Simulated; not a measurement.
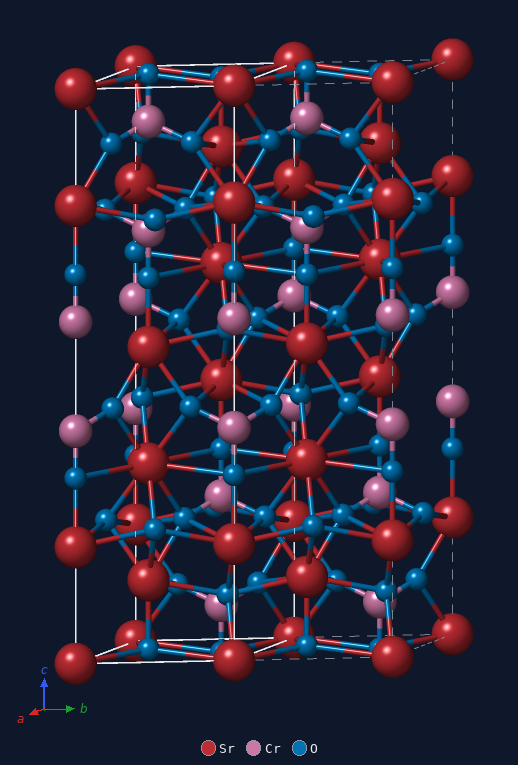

Shown here is a ball-and-stick view of the crystal, taken slightly off an axis. The structure is repeated 1×2×1 times; solid lines mark one conventional unit cell.

The cell measures a = 5.502 Å, b = 5.502 Å, c = 20.002 Å, α = 90.00°, β = 90.00°, γ = 120.00°.

Connected in the drawing: Cr–O up to 2.18 Å, O–Sr up to 3.20 Å (cut-off distances).

The composition is Sr$_{3}$Cr$_{2}$O$_{8}$.

Question: Identify the Bravais lattice.

Answer: Rhombohedral (trigonal R) lattice; the crystal system is trigonal.

Question: How many bonded neighbours has each element?

Answer: Taking every contact within bonding distance, one finds Sr 10 to 12 (mean 10.7), Cr 4 and O 5.

Where the cell comes from: a structure as deposited in the Crystallography Open Database, scaled to 96.8 % of the listed volume. No relaxation was applied. It was run through an electronic-structure code as a DFT input.

At this level of theory the cell isn't at rest (force components up to 2.5 eV/Å), so its distances can differ from those at equilibrium, the more so the softer the solid.

The run behind this (13 atoms in its input) took 64 s (wall time) on one thread (processor not recorded). The program was a development build.
